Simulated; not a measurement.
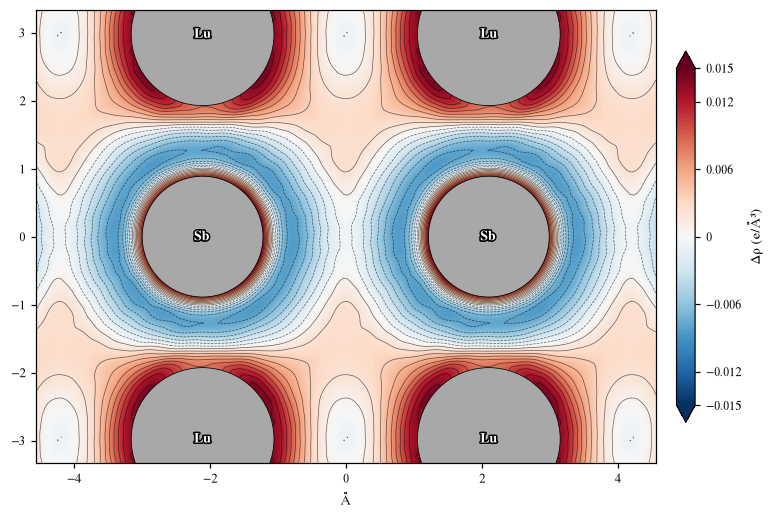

LuSb. Difference of the valence pseudo-densities of two functionals at the same geometry, on the (101̄) plane of the calculation cell: LDA less r2SCAN.

Both computed with an electronic-structure code (plane waves, PAW), on the same k-point mesh. Grey discs cover the atomic cores.

What does the difference map show?

Against r2SCAN, LDA gives more density around Lu (+0.010 e/Å³ on average at 1.2 Å from the nucleus) and a change of −0.004 e/Å³ at the midpoint of Lu–Sb.

Timing: of two timed runs behind this (inputs of 2 atoms), the shorter needed 2 s of wall time and the longer 5.6 s, on 2 threads of Arm Neoverse V1. The hosts were shared with other jobs. The program was a development build.
